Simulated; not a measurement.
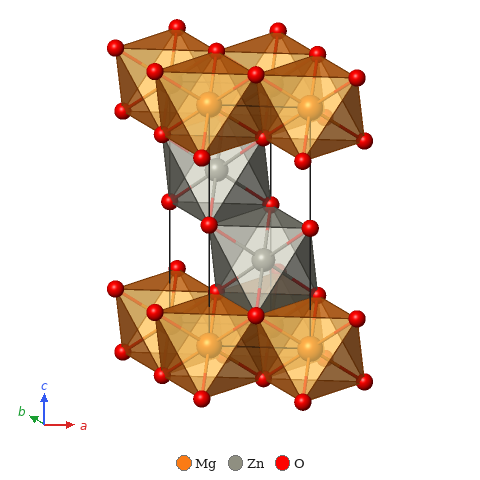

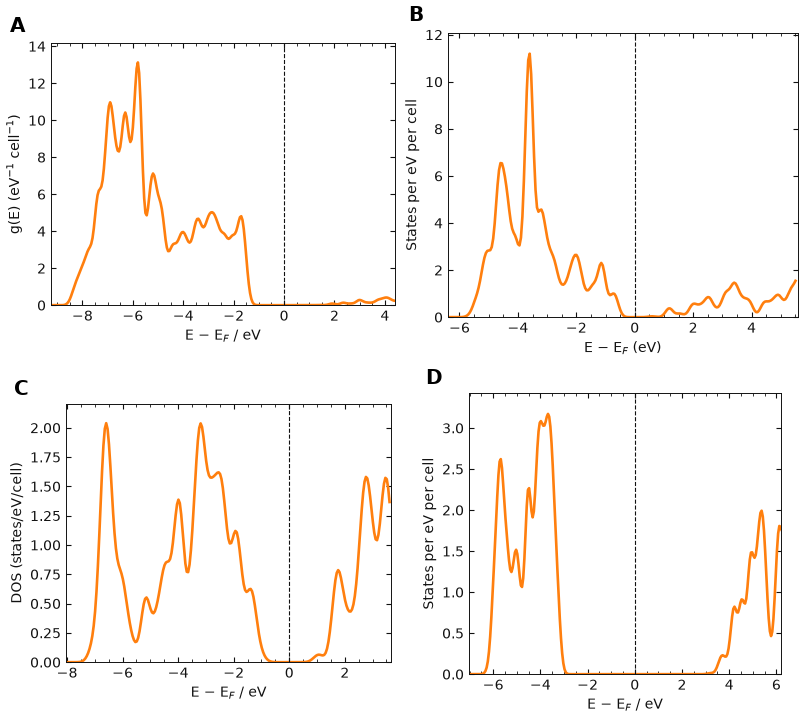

The first picture shows a structure, the second four computed total densities of states of different materials (energies from the Fermi level, put mid-gap where there is a gap; curves built from the levels of the k mesh are broadened by Gaussians of 0.3 to 0.4 eV). The structure was calculated with DFT, r2SCAN, plane waves, PAW, no spin polarisation.

Q: Which plot belongs to the structure shown?

A: A. The structure is MgZn₂O₃, space group P-3m1 (No. 164), 6 atoms in the cell, hydrostatic strain −1.0%, and the calculation gives a gap of 2.8 eV. The others: B is AgI, space group Fm-3m (No. 225), 2 atoms in the cell (r2SCAN, gap 1.2 eV); C is AlAs, space group I-4m2 (No. 119), 2 atoms in the cell, zincblende type, epitaxial (xy) strain +1.0% (HSE06, gap 2.0 eV); D is LiCl, space group I4/mmm, 2 atoms in the cell, rocksalt type, uniaxial (x) strain −0.5% (PBE, gap 6.4 eV).

Run times: 4 timed runs behind this (inputs of 2 to 6 atoms) took 0.6 to 31 s of wall time each, on 4 threads of Arm Neoverse N1 or Arm Neoverse V1. The hosts were shared, and the program was a development build.
